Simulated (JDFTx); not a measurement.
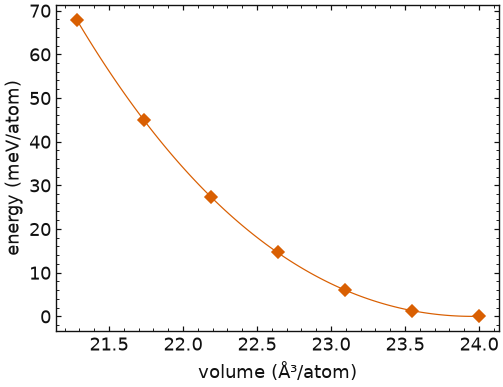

The picture above shows the energy against volume.

Method: plane-wave DFT, no spin polarisation; energies at scaled volumes of the given cell, shape and fractions fixed, counted from the fit's minimum, third-order Birch-Murnaghan fit (JDFTx 1.7.0 (patched build)). Level: PBE.

**For which of these solids was it computed?**
A. AlN, F-43m (No. 216)
B. SnP, Fm-3m (No. 225)
C. Ge, Fd-3m (No. 227)

C, Ge: energy from 0.02 meV/atom to 67.96 meV/atom, V0 23.96 Å³/atom, B0 57.6 GPa. The others give: AlN, energy from 0.04 meV/atom to 47.98 meV/atom, V0 10.65 Å³/atom, B0 193 GPa; SnP, energy from 0.01 meV/atom to 35.74 meV/atom, V0 21.91 Å³/atom, B0 69.8 GPa.

For Ge, limits of the calculation: empty levels loose; the fit and the printed pressures may not fully agree, or the minimum may lie near the end of the range; forces may be off by hundredths of eV/Å.

For SnP, limits of the calculation: forces may be off by hundredths of eV/Å.
